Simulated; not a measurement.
```
Li Mn O
1.0
     3.19277    0.00000    0.00000
    -1.59638    2.76502    0.00000
     0.00000    0.00000    5.29417
Li Mn O
2 1 2
Cartesian
  1.5964 0.9217 1.9324
  0.0000 1.8434 3.3618
  0.0000 0.0000 0.0000
  0.0000 1.8434 1.2903
  1.5964 0.9217 4.0038
```

Space group P-3m1; changed on purpose from its base cell (volume × 1.03, shape and atoms relaxed); computed pressure about −3 GPa in this cell; spin-polarised.

These are results of an electronic-structure code, DFT PBEsol, scalar-relativistic, plane waves, PAW, not measurements.

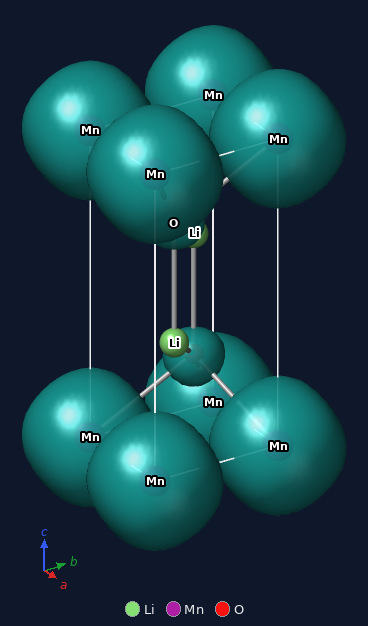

Li2MnO2. Isosurface of the spin density (up minus down) at +0.08 e/Å³ (teal), seen slightly off an axis. Sticks mark near contacts.

In a PAW calculation such maps are meaningful between the atoms, not at the nuclei.

> Which atoms carry the moments, and with what signs?

The largest spin moments sit on Mn: +4.2 μB in one cell of 5 atoms, with smaller moments on other sites: O (up to +0.14 μB): parallel main moments, as the calculation's own cell holds one site of this kind. The cell of the calculation (5 atoms) carries 5.0 μB of net spin moment.

Cost: the PBEsol fixed-volume relaxation behind this (5 atoms in its input) took 2 min of wall time on one thread of AMD EPYC 7571, with a peak memory of 0.55 GiB. Launch command: `dft run input.yaml --threads 1 --pin off --max-ram 2560MiB --backend cpu --events-out ev --progress --plain --runs-dir out`. The host was shared with other jobs. The program was a development build.
